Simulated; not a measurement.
**Geometry relaxation, with input and output: MoS₂ (part 3 of 3)**

The same run, continued: MoS₂ (slab, 9 atoms in the cell); DFT PBEsol, scalar-relativistic, plane waves, PAW, no spin polarisation; cutoff 420 eV, 10×5×1 k-mesh, Gaussian smearing of 0.1 eV. The structure derives from an entry of the Crystallography Open Database. The input holds or restrains some coordinates. It belongs to a series of runs on one base structure; here: clean slab, lower half held.

Geometry of the input (Å; fractional positions):
```
3.1204  0.0000  0.0000
-1.5602  6.1523  0.0000
0.0000  0.0000  23.6598
S  0.8927  0.7854  0.3593
Mo 0.5322  0.0643  0.3870
S  0.1716  0.3432  0.4148
S  0.4249  0.8498  0.4722
Mo 0.0643  0.1286  0.5000
S  0.7037  0.4075  0.5278
S  0.9570  0.9141  0.5852
Mo 0.5965  0.1929  0.6130
S  0.2359  0.4718  0.6407
```

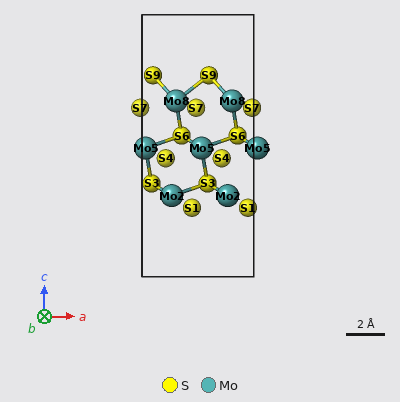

Fig. 1: The geometry at step 5 of the log (ball-and-stick view of the 2 × 1 repeat of the cell, with the vacuum cut short, along the b axis; atoms are numbered from 1 in the order of the input).

```
WARN: The output density's exchange-correlation potential varies sharply where the density is thin. Do not read a vacuum level from v_tot or v_xc, or from such a field of the output density. On a cell that repeats whose density bears no net charge and no dipole along the vacuum's axis use v_es (v_loc + v_h of the components); under efield.dipole_correction with no amplitude use v_es + v_field, which holds any external_charges[].barrier, or the levels of the report's work_function block, which leave it out; under a non-zero efield.amplitude the vacuum is tilted and has no level; on a cell that repeats and bears such a dipole with no correction it is tilted too, and efield.dipole_correction with no amplitude gives each side of its ramp a level where efield: is served; in a cell that repeats whose density bears a net charge (total_charge, or a fill off its count) it is curved and has none; of a slab under crystal.periodic whose density bears no net charge use v_es, which has a level on each side, short of where the two are joined; of another it falls or rises all the way out and has none; of a slab beside external_charges read slab_vacuum_level instead, which it has where they leave it neutral. The grid or the basis barely resolves most such structure, and the values can differ between equally converged runs; as a rule a tighter scf.convergence.dr2_threshold does not remove it. Where the density itself ripples (under the LDA too) a higher basis.ecutwfc lessens it. The files hold the spikes' plane waves up to the density's cutoff. Files: v_tot_of_output_density and the like, and their columns of v_z.tsv (output.write_potential); v_xc_of_output_density and the like, and their columns of v_comp_z.tsv (output.write_potential_components). Measured: with its Gaussian average of σ = 0.25 Å subtracted twice, the exchange-correlation potential is over 0.1 eV at 298 of the grid points where the equally averaged density (valence and model cores) is under 1e-3 e/Å³, and 0.276 eV at the most among them, at an averaged density of 9.8e-4 e/Å³. The input density's (outcome.potential() and, of a run that writes arrays, v_tot and v_xc) is over 0.1 eV, so measured, at 299 points of its own thin density, 0.276 eV at the most. See output.write_potential in the manual, Limitations
SCF converged after 7 iterations
Free energy (F): -20006.318679 eV
Harris-Foulkes:  -20006.318679 eV  (|F-HF|=1.88e-8)
Internal energy: -20006.294975 eV  (E = F + TS)
E sigma→0 (E₀):  -20006.306827 eV
Entropy (-TS):   -0.023704 eV (-2.634 meV/atom)
Fermi energy:    0.457168 eV
Dipole field:    D = -0.025949 V/Å  (p = -0.065135 e·Å, saw-weighted, corrected)
Work function:   Φ+ = 5.5842 eV   Φ− = 4.9703 eV
Levels:          The Fermi level and band energies are counted from a zero that moves with the ramp; work functions are not
--- Per-component energies (eV) ---
  E_band       = -1272.261240
  E_kinetic    = 1962.532964
  E_local      = -55197.783462  (includes V_loc(G=0)·N_el)
  E_nonlocal   = 606.846711
  E_hartree    = 26513.793912
  E_xc         = -1121.592408
  E_vxc        = -1206.392579  (∫ρ·V_xc dr)
  E_paw        = -12936.310704  (= ΣΔE_a)
  E_vpaw       = -465.057548  (= ΣTr[D̂ρ^β])
  E_aug_tail   = 0.000115  (compensation charges beyond the density's cutoff)
  E_efield     = 0.000845  (sawtooth field / dipole correction)
  E_vefield    = 0.005793  (∫n·V_field dr)
  E_ewald      = 20165.217460
  E_core_change = 0.999594  (= ΣΔE_core)
  E_smearing   = -0.023704  (= −TS)
  E_closure    = 0.000000  (closes the sum)
  Σ components = -20006.318679   (vs F -20006.318679, Δ=0.00e0)
--- Forces (eV/Å), atoms counted from 1 ---
  atom   1  S      0.00027808     1.48257899    -0.57549003
  atom   2  Mo    -0.00056265    -2.70777851     2.97776912
  atom   3  S      0.00006138     0.88972709    -1.29509331
  atom   4  S      0.00021764     0.32615656    -1.11901858
  atom   5  Mo    -0.00003670     0.00441924     0.00575402
  atom   6  S     -0.00002433     0.00316700     0.00728122
  atom   7  S      0.00000883     0.00272961     0.00113764
  atom   8  Mo     0.00006302    -0.00110712    -0.00324371
  atom   9  S     -0.00000469     0.00010392     0.00088681
  max |Σ_I F_I| component: 1.68e-5 eV/Å
--- Band table (eV; the first three rows and the last of 26) ---
  k-point 0: bands = ["-61.1316", "-60.9596", "-60.7763", "-35.4239", "-35.2705", "-35.1566", "-35.1355", "-35.1333", "-34.9263", "-34.9133", "-34.8827", "-34.8355", "-14.3149", "-13.2700", "-12.9824", "-12.9479", "-12.0175", "-11.8095", "-6.1859", "-5.7116", "-5.2270", "-4.8103", "-4.2432", "-3.7324", "-3.4025", "-3.3035", "-3.1039", "-3.0733", "-2.7899", "-2.1660", "-1.8011", "-1.5007", "-1.3200", "-1.2723", "-1.1389", "-0.9069", "-0.5121", "-0.3450", "-0.2134", "0.0420", "0.5999", "1.4824", "1.7299", "1.8554", "2.5227", "2.5432", "2.8009", "3.7039"]
  k-point 1: bands = ["-61.1316", "-60.9596", "-60.7763", "-35.4239", "-35.2705", "-35.1566", "-35.1355", "-35.1334", "-34.9263", "-34.9133", "-34.8827", "-34.8355", "-14.2284", "-13.2531", "-13.0594", "-12.9662", "-12.0496", "-11.8560", "-5.9364", "-5.8182", "-5.1480", "-4.6757", "-4.3001", "-3.7025", "-3.4017", "-3.2763", "-3.2451", "-3.0656", "-2.7780", "-2.2447", "-1.8640", "-1.6332", "-1.5478", "-1.3418", "-1.1688", "-0.5865", "-0.5436", "-0.3837", "-0.1469", "0.0950", "0.5497", "1.4782", "1.7549", "1.8131", "2.4851", "2.4985", "2.7534", "3.8195"]
  k-point 2: bands = ["-61.1316", "-60.9596", "-60.7763", "-35.4239", "-35.2705", "-35.1567", "-35.1355", "-35.1334", "-34.9263", "-34.9133", "-34.8827", "-34.8355", "-14.0248", "-13.4146", "-13.0797", "-12.9629", "-12.1185", "-11.9222", "-5.9600", "-5.3480", "-4.9981", "-4.6009", "-4.4096", "-3.7508", "-3.5044", "-3.3808", "-3.2310", "-3.0511", "-2.7585", "-2.5039", "-2.0237", "-1.6892", "-1.5791", "-1.3831", "-1.1736", "-0.6004", "-0.4897", "-0.4390", "-0.1062", "0.3080", "0.4785", "1.4074", "1.7536", "1.8122", "2.3512", "2.4646", "2.7056", "3.9910"]
  k-point 25: bands = ["-61.1066", "-60.9337", "-60.7533", "-35.4605", "-35.3884", "-35.2457", "-35.2405", "-35.1183", "-35.1059", "-35.0297", "-34.9265", "-34.8669", "-12.8066", "-12.5712", "-12.3477", "-12.1990", "-11.3925", "-11.3523", "-6.2260", "-6.0841", "-5.3390", "-5.0304", "-4.6465", "-4.2153", "-4.0644", "-3.9021", "-3.7193", "-3.6121", "-3.3391", "-3.1132", "-2.9668", "-2.6801", "-2.4400", "-2.0813", "-1.7647", "-1.3400", "-0.6370", "-0.1126", "0.8095", "1.0589", "1.2144", "1.7494", "2.1258", "2.3512", "2.4468", "2.5994", "2.7681", "3.3928"]
--- Relaxed structure (9 steps of the walk, 9 accepted, 0 SCFs on fresh bases) ---
  F+E_penalty+E_count = -20006.31867920 eV   max|allowed force component| = 7.281e-3 eV/Å
  atoms:
    - { symbol: S, position: [0.8927216588000002, 0.7854433176000002, 0.35925944600000004] }
    - { symbol: Mo, position: [0.53215539295, 0.06431078590000001, 0.38701376360000006] }
    - { symbol: S, position: [0.17158912715000008, 0.3431782543000001, 0.4147680811000001] }
    - { symbol: S, position: [0.42487705175000007, 0.8497541035000001, 0.4722456824000001] }
    - { symbol: Mo, position: [0.06342832474571959, 0.12684294619562117, 0.4945845116088948] }
    - { symbol: S, position: [0.7047428137814604, 0.4094654182027962, 0.5272961341424044] }
    - { symbol: S, position: [0.9628665712323867, 0.9257405870787915, 0.5868775573476008] }
    - { symbol: Mo, position: [0.6028601763452782, 0.20572214012082796, 0.6060976629117425] }
    - { symbol: S, position: [0.17301611131167674, 0.3460381649487602, 0.6693763688128445] }
```

### Trajectory as extended XYZ (Å, eV, eV/Å), 9 frames, from step=1 to step=9
```
9
Lattice="3.1204 0.0000 0.0000 -1.5602 6.1523 0.0000 0.0000 0.0000 23.6598" Properties=species:S:1:pos:R:3:forces:R:3 step=1 energy=-20005.15930
S     1.5602    4.8323    8.5000   -0.0001   1.6134  -0.4956
Mo    1.5602    0.3957    9.1567    0.0006  -2.4924   2.6821
S     0.0000    2.1113    9.8133   -0.0002   0.1042  -0.8624
S     0.0000    5.2280   11.1732   -0.0003   0.6468  -1.0333
Mo    0.0000    0.7913   11.8299    0.0000   0.0000   0.0000
S     1.5602    2.5070   12.4866    0.0003  -0.6468   1.0333
S     1.5602    5.6236   13.8465    0.0002  -0.1042   0.8624
Mo    1.5602    1.1870   14.5031   -0.0006   2.4924  -2.6821
S     0.0000    2.9027   15.1598    0.0001  -1.6134   0.4956
9
Lattice="3.1204 0.0000 0.0000 -1.5602 6.1523 0.0000 0.0000 0.0000 23.6598" Properties=species:S:1:pos:R:3:forces:R:3 step=2 energy=-20005.84902
S     1.5602    4.8323    8.5000    0.0000   1.6635  -0.5763
Mo    1.5602    0.3957    9.1567    0.0003  -2.6251   2.8311
S     0.0000    2.1113    9.8133   -0.0001   0.2254  -0.9175
S     0.0000    5.2280   11.1732   -0.0001   0.7988  -0.8697
Mo    0.0000    0.7895   11.8378    0.0000  -0.3925  -0.3454
S     1.5602    2.5214   12.4634   -0.0001   0.1452  -0.1200
S     1.5602    5.6386   13.8957    0.0000   0.3987   0.5334
Mo    1.5602    1.2814   14.3328    0.0000   0.6216  -1.1293
S     0.0000    2.8084   15.2287    0.0000  -0.8379   0.5976
9
Lattice="3.1204 0.0000 0.0000 -1.5602 6.1523 0.0000 0.0000 0.0000 23.6598" Properties=species:S:1:pos:R:3:forces:R:3 step=3 energy=-20006.12927
S     1.5602    4.8323    8.5000    0.0000   1.6649  -0.6533
Mo    1.5602    0.3957    9.1567    0.0002  -2.7004   3.0279
S     0.0000    2.1113    9.8133   -0.0001   0.2957  -1.2075
S     0.0000    5.2280   11.1732   -0.0001   0.4301  -0.9150
Mo    0.0000    0.7631   11.7980   -0.0001   0.1111  -0.6560
S     1.5602    2.5514   12.3590    0.0001   0.3157  -0.3888
S     1.5602    5.7128   13.9463    0.0000   0.2466  -0.0396
Mo    1.5602    1.3548   14.2016    0.0000   0.2458   0.8934
S     0.0000    2.6840   15.3788   -0.0001  -0.6103  -0.0595
9
Lattice="3.1204 0.0000 0.0000 -1.5602 6.1523 0.0000 0.0000 0.0000 23.6598" Properties=species:S:1:pos:R:3:forces:R:3 step=4 energy=-20006.21325
S     1.5602    4.8323    8.5000    0.0000   1.6395  -0.6424
Mo    1.5602    0.3957    9.1567    0.0003  -2.7001   3.0950
S     0.0000    2.1113    9.8133   -0.0001   0.4853  -1.3213
S     0.0000    5.2280   11.1732   -0.0001   0.5756  -0.9669
Mo    0.0000    0.7803   11.7756   -0.0001   0.0666  -0.6993
S     1.5602    2.5789   12.3850    0.0001   0.0069  -0.2428
S     1.5602    5.7083   13.8934    0.0000   0.0965   0.1345
Mo    1.5602    1.3314   14.2124    0.0000   0.0977   0.5859
S     0.0000    2.5205   15.4939    0.0000  -0.2671   0.0588
9
Lattice="3.1204 0.0000 0.0000 -1.5602 6.1523 0.0000 0.0000 0.0000 23.6598" Properties=species:S:1:pos:R:3:forces:R:3 step=5 energy=-20006.29111
S     1.5602    4.8323    8.5000    0.0000   1.5524  -0.6082
Mo    1.5602    0.3957    9.1567    0.0000  -2.7371   3.0450
S     0.0000    2.1113    9.8133    0.0000   0.7281  -1.3575
S     0.0000    5.2280   11.1732   -0.0001   0.3922  -1.0457
Mo    0.0000    0.7774   11.7251    0.0001   0.1221  -0.2426
S     1.5602    2.5571   12.4018   -0.0001   0.0280  -0.0554
S     1.5602    5.7494   13.9046   -0.0001   0.0327   0.0814
Mo    1.5602    1.3535   14.2738    0.0002   0.1334   0.2767
S     0.0000    2.4158   15.6594    0.0000  -0.2507  -0.0943
9
Lattice="3.1204 0.0000 0.0000 -1.5602 6.1523 0.0000 0.0000 0.0000 23.6598" Properties=species:S:1:pos:R:3:forces:R:3 step=6 energy=-20006.31367
S     1.5602    4.8323    8.5000    0.0002   1.4821  -0.5824
Mo    1.5602    0.3957    9.1567   -0.0005  -2.7223   2.9529
S     0.0000    2.1113    9.8133    0.0000   0.9337  -1.4422
S     0.0000    5.2280   11.1732    0.0000   0.3615  -1.0912
Mo    0.0000    0.7836   11.6922    0.0003   0.0199   0.1392
S     1.5602    2.5474   12.4302    0.0000  -0.0071  -0.0456
S     1.5602    5.7492   13.9057   -0.0001   0.0162  -0.0395
Mo    1.5602    1.3359   14.3102    0.0001  -0.0777   0.0794
S     0.0000    2.2584   15.7710    0.0000  -0.0062   0.0289
9
Lattice="3.1204 0.0000 0.0000 -1.5602 6.1523 0.0000 0.0000 0.0000 23.6598" Properties=species:S:1:pos:R:3:forces:R:3 step=7 energy=-20006.31621
S     1.5602    4.8323    8.5000    0.0003   1.4937  -0.5680
Mo    1.5602    0.3957    9.1567   -0.0005  -2.7063   2.9954
S     0.0000    2.1113    9.8133    0.0001   0.8670  -1.2615
S     0.0000    5.2280   11.1732    0.0005   0.3996  -1.0839
Mo    0.0001    0.7851   11.7131   -0.0007  -0.0605  -0.1847
S     1.5602    2.5190   12.4747    0.0001   0.0821   0.0575
S     1.5602    5.7098   13.8784    0.0002  -0.0686   0.1171
Mo    1.5602    1.2763   14.3477    0.0000   0.0101  -0.0302
S     0.0000    2.1339   15.8515    0.0000  -0.0172  -0.0417
9
Lattice="3.1204 0.0000 0.0000 -1.5602 6.1523 0.0000 0.0000 0.0000 23.6598" Properties=species:S:1:pos:R:3:forces:R:3 step=8 energy=-20006.31836
S     1.5602    4.8323    8.5000    0.0003   1.4872  -0.5749
Mo    1.5602    0.3957    9.1567   -0.0005  -2.7118   2.9869
S     0.0000    2.1113    9.8133    0.0000   0.8824  -1.2641
S     0.0000    5.2280   11.1732    0.0002   0.3499  -1.1119
Mo    0.0000    0.7815   11.7046    0.0002  -0.0222  -0.0016
S     1.5602    2.5182   12.4857   -0.0001  -0.0057  -0.0359
S     1.5602    5.6873   13.8884   -0.0002  -0.0135  -0.0398
Mo    1.5602    1.2547   14.3419    0.0001   0.0460   0.0509
S     0.0000    2.1200   15.8395    0.0000  -0.0124  -0.0097
9
Lattice="3.1204 0.0000 0.0000 -1.5602 6.1523 0.0000 0.0000 0.0000 23.6598" Properties=species:S:1:pos:R:3:forces:R:3 step=9 energy=-20006.31868
S     1.5602    4.8323    8.5000    0.0003   1.4826  -0.5755
Mo    1.5602    0.3957    9.1567   -0.0006  -2.7078   2.9778
S     0.0000    2.1113    9.8133    0.0001   0.8897  -1.2951
S     0.0000    5.2280   11.1732    0.0002   0.3262  -1.1190
Mo    0.0000    0.7804   11.7018    0.0000   0.0044   0.0058
S     1.5602    2.5192   12.4757    0.0000   0.0032   0.0073
S     1.5602    5.6955   13.8854    0.0000   0.0027   0.0011
Mo    1.5602    1.2657   14.3401    0.0001  -0.0011  -0.0032
S     0.0000    2.1289   15.8373    0.0000   0.0001   0.0009
```

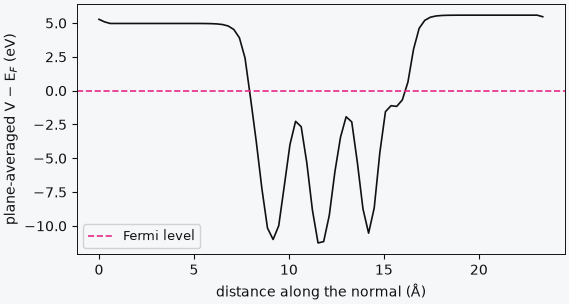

Fig. 2: Plane average of the electrostatic potential energy of an electron across the cell, from the Fermi level. The vacuum level lies 5.58 eV above the Fermi level on the upper side and 4.97 eV on the lower.

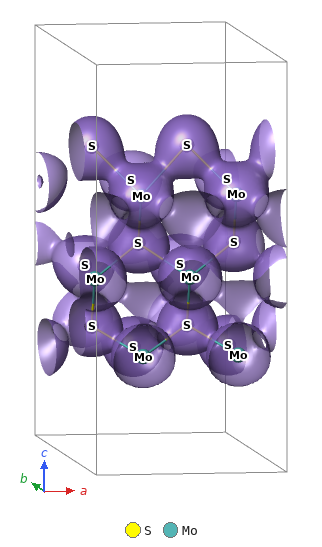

Fig. 3: Isosurface of the valence charge density (pseudo) at 0.5 e/Å³ (purple), seen slightly off an axis. Sticks mark near contacts. At this value the density is joined into chains; it holds about 70 % of the electrons treated as valence (semicore included). On the grid the lowest density along these lines, outside the cores, is 0.82 e/Å³ (Mo–S, 2.25 Å), 0.69 e/Å³ (Mo–S, 2.31 Å), 0.64 e/Å³ (Mo–S, 2.37 Å) and 0.59 e/Å³ (Mo–S, 2.41 Å). In a PAW calculation such maps are meaningful between the atoms, not at the nuclei.

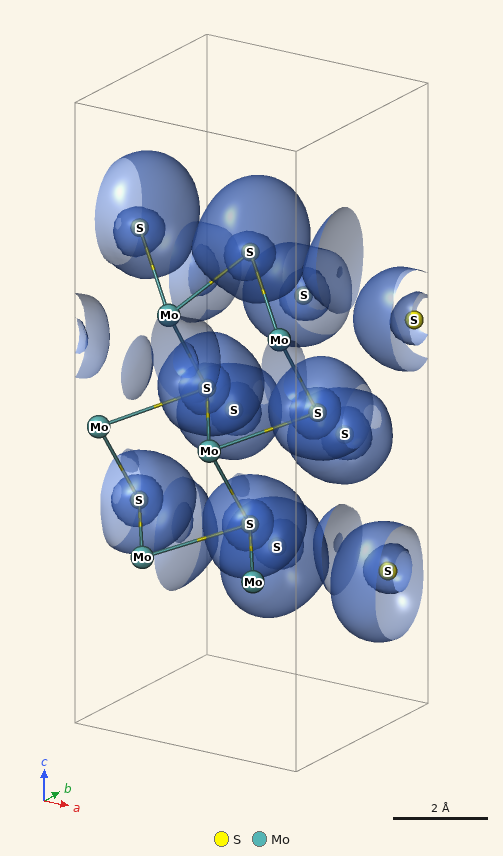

Fig. 4: Isosurface of the ELF at 0.7 (blue), seen at an oblique angle. Only the valence region is drawn (cores and ρ < 0.01 e/Å³ removed). Sticks mark near contacts. Profiles from the grid: Mo–S (2.25 Å): the ELF is about 0.50 at the midpoint. Mo–S (2.31 Å): the ELF is about 0.40 at the midpoint.

### Summary

| quantity | value |
| --- | --- |
| outcome | converged under the restraints of the input |
| electrons treated | 78 |
| free energy | −20006.3187 eV |
| work function, top face | 5.58 eV |
| work function, bottom face | 4.97 eV |
| Fermi energy | 0.457 eV |
| gap on the k-point mesh | none (metallic) |
| final volume | 454.21 Å³ |
| work function (upper face) | 5.58 eV |
| largest force (length of the vector) at the end, held atoms and coordinates included | 4.025 eV/Å |
| wall time | 97 s (CPU time 3.2 min) |
| peak memory | 0.93 GiB |

### Remarks

The program warns: the k-point mesh lowers the symmetry that the run can use; the exchange-correlation potential is rough where the density is thin.
